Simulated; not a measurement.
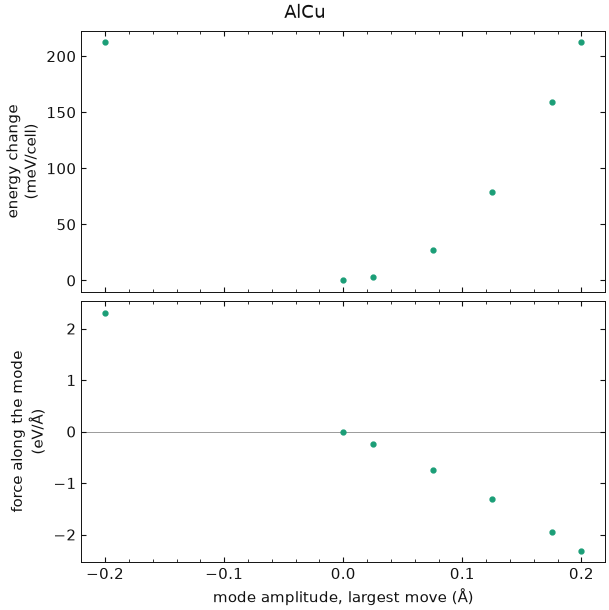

The picture above shows the energy change and force along the mode against mode amplitude for AlCu, space group Pm-3m (No. 221).

Structure:
```yaml
crystal:
  lattice:
    - [2.95684, 0.00000, 0.00000]
    - [0.00000, 2.95684, 0.00000]
    - [0.00000, 0.00000, 2.95684]
  atoms:
    - { symbol: Al, position: [0.00000, 0.00000, 0.00000] }
    - { symbol: Cu, position: [0.50000, 0.50000, 0.50000] }
```

Displacement pattern for amplitude 1 (x, y, z for each atom, in the order of the cell):
```json
{"atom": "Al1", "x": "0.58", "y": "0.58", "z": "0.58"}
{"atom": "Cu2", "x": "-0.25", "y": "-0.25", "z": "-0.25"}
```

Computed with an electronic-structure code: a normal mode of the cell frozen into a crystal at growing amplitude, by plane-wave density functional theory with PAW datasets, free energies less that of the undisturbed cell; scalar-relativistic. Level: r2SCAN, no spin polarisation.

wave cutoff 500 eV; k mesh 20×20×20; occupations Gaussian; smearing width 0.15 eV; k shift (0, 0, 0) (mesh steps); start relaxed.

The points at mode amplitude −0.15, −0.05, 0.1 and 0.2 follow from computed ones by symmetry.

The points at mode amplitude −0.150 Å, −0.100 Å, −0.050 Å, 0.050 Å, 0.100 Å and 0.150 Å are left out of the plot. What values does the calculation give there?

```tsv
mode amplitude, largest move (Å)	energy change (meV/cell)	force along the mode (eV/Å)
-0.150	114.7	1.61
-0.100	49.6	1.01
-0.050	12.2	0.49
0.050	12.2	-0.49
0.100	49.6	-1.01
0.150	114.7	-1.61
```

Run times: 9 of the runs behind this (r2SCAN single point; inputs of 2 atoms) took 24 to 34 s of wall time each (median 34 s), on 1 to 2 threads of Arm Neoverse V1 or Intel Xeon at 2.5 GHz (Skylake/Cascade Lake). Launch command of the longest: `dft run input.yaml --threads 2 --pin off --max-ram 5120MiB --backend cpu --events-out ev --progress --plain --runs-dir out`. The hosts were shared, and the program was a development build.
